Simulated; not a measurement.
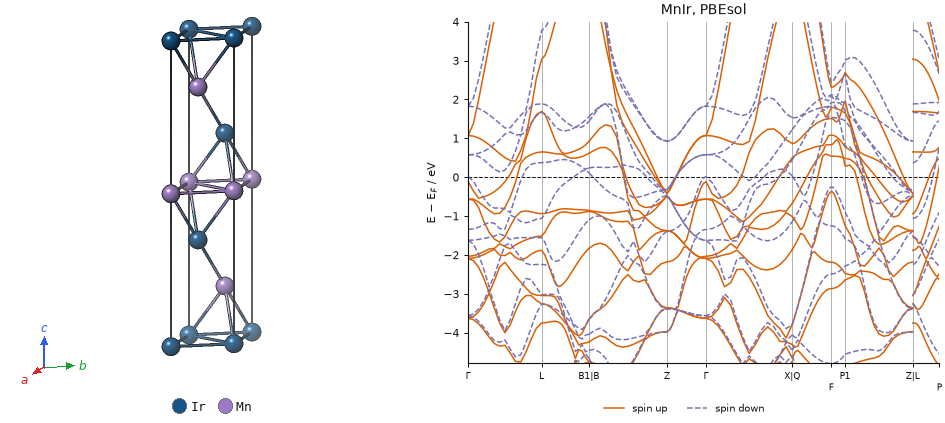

Band structure, beside the structure. Energies are counted from the Fermi level.

This input was run:

```yaml
crystal:
  lattice:
    - [1.3245967099, 0.764756267, 4.2398614195]
    - [-1.3245967099, 0.764756267, 4.2398614195]
    - [0.0, -1.5295125341, 4.2398614195]
  atoms:
    - { symbol: Ir, position: [0.0, 0.0, 0.0], spin: 0.6 }
    - { symbol: Mn, position: [0.5, 0.5, 0.5], spin: 4.0 }
hamiltonian:
  xc: pbesol
  pseudopotentials: { kind: paw }
magnetization:
  spin_polarized: true
kpoints:
  mp_grid: { grid: [12, 12, 12] }
  band_path:
    path:
      - [[0.0, 0.0, 0.0], [0.5, 0.0, 0.0], [0.5, 0.1883562649, -0.1883562649]]
      - [[0.8116437351, 0.5, 0.1883562649], [0.5, 0.5, 0.5], [0.0, 0.0, 0.0], [0.3441781324, 0.0, -0.3441781324]]
      - [[0.6558218676, 0.3441781324, 0.0], [0.5, 0.5, 0.0], [0.6558218676, 0.6558218676, 0.1883562649], [0.5, 0.5, 0.5]]
      - [[0.5, 0.0, 0.0], [0.8116437351, 0.3441781324, 0.3441781324]]
    npoints: 14
scf:
  occupations: { method: fermi_dirac, width: 0.05 }
  n_extra_bands: 6
output:
  forces: true
  stress: true
  eigenvalues: true
  fatbands: true
  write_density: true
  write_potential: true
  elf: true
  volumetric_format: npy
```

System: MnIr, space group R-3m (No. 166), 2 atoms in the primitive cell.

Method: PBEsol, built-in PAW, collinear spin, ferromagnetic start, no spin-orbit coupling, 12×12×12 k mesh, 420 eV cutoff, Fermi-Dirac smearing of 0.05 eV.

### Metal, semiconductor or insulator?

A metal: bands cross the Fermi level along this path.

### Which levels at Z lie nearest to the Fermi level?

At Z the nearest levels lie 0.32 eV below and 0.93 eV above the Fermi level.

The run ends ferromagnetic, with 1.19 μB a cell. Spin-orbit coupling is left out, which matters for Ir. The magnetic state is the one that this start led to; another may lie lower. The PAW data sets were made with another functional. The cell is at −8 GPa in this functional. The cell comes from a database of computed structures, and whether it is the stable form of this composition wasn't checked. Bands are joined in order of energy, so crossings between the computed points show as kinks or gaps. In reduced coordinates of the cell that was run, L is (0.5, 0, 0), B1 is (0.5, 0.188, −0.188), B is (0.812, 0.5, 0.188), Z is (0.5, 0.5, 0.5), X is (0.344, 0, −0.344), Q is (0.656, 0.344, 0), F is (0.5, 0.5, 0), P1 is (0.656, 0.656, 0.188) and P is (0.812, 0.344, 0.344).

Timing: the PBEsol band structure behind this (2 atoms in its input) took 55 s (wall time) on 2 threads of Intel Xeon at 2.5 GHz (Skylake/Cascade Lake), with a peak memory of 0.5 GiB. Command: `dft run input.yaml --threads 2 --pin off --max-ram 5632MiB --backend cpu --events-out ev --progress --plain --runs-dir out`. The host was shared with other jobs. The program was a development build.
